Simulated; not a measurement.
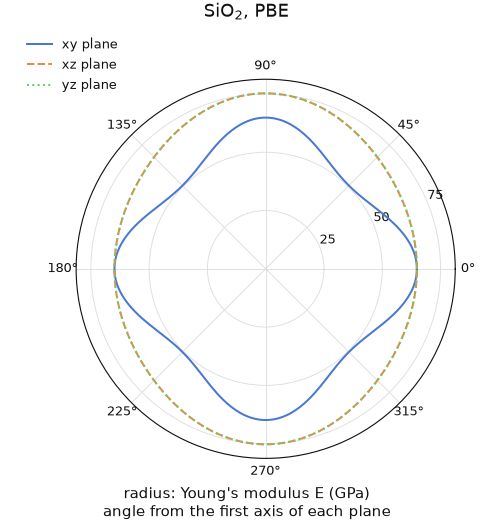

The plot gives the computed Young's modulus as a function of direction in the xy, xz and yz planes for SiO₂, space group I-42d (No. 122).

Starting cell:
```yaml
crystal:
  lattice:
    - [-2.51502, 2.51502, 3.68795]
    - [2.51502, -2.51502, 3.68795]
    - [2.51502, 2.51502, -3.68795]
  atoms:
    - { symbol: Si, position: [0.00000, 0.00000, 0.00000] }
    - { symbol: Si, position: [0.75000, 0.25000, 0.50000] }
    - { symbol: O, position: [0.96662, 0.62500, 0.84162] }
    - { symbol: O, position: [0.37500, 0.21662, 0.34162] }
    - { symbol: O, position: [0.78338, 0.12500, 0.15838] }
    - { symbol: O, position: [0.87500, 0.03338, 0.65838] }
```

How it was computed, with an electronic-structure code: elastic stress-strain coefficients at zero temperature from small strains of the given cell, Voigt order xx yy zz yz xz xy, Cartesian axes of the cell vectors; plane waves with PAW datasets, Γ-centred k mesh. Level: PBE, no spin polarisation.

- wave cutoff: 420 eV
- k mesh: 6×6×6
- occupations: fixed
- ions: relaxed
- strain amplitude: 0.002

Question: Between which limits does E lie over all directions?

Answer: Over all directions E runs from 50 to 75 GPa, a ratio of 1.49.

Question: What is E along the Cartesian axes and along their diagonal?

Answer: E is 65 GPa along x, 65 GPa along y and 75 GPa along z, and 59 GPa along the body diagonal x + y + z.

Cost: the PBE elastic-constant run behind this (6 atoms in its input) needed 17 min on one thread of AMD EPYC (Zen 3), with a peak memory of 0.47 GiB. Command: `dft run input.yaml --threads 1 --pin off --max-ram 2560MiB --backend cpu --events-out ev --progress --plain --runs-dir out`. The host was shared with other jobs. The program was a development build.
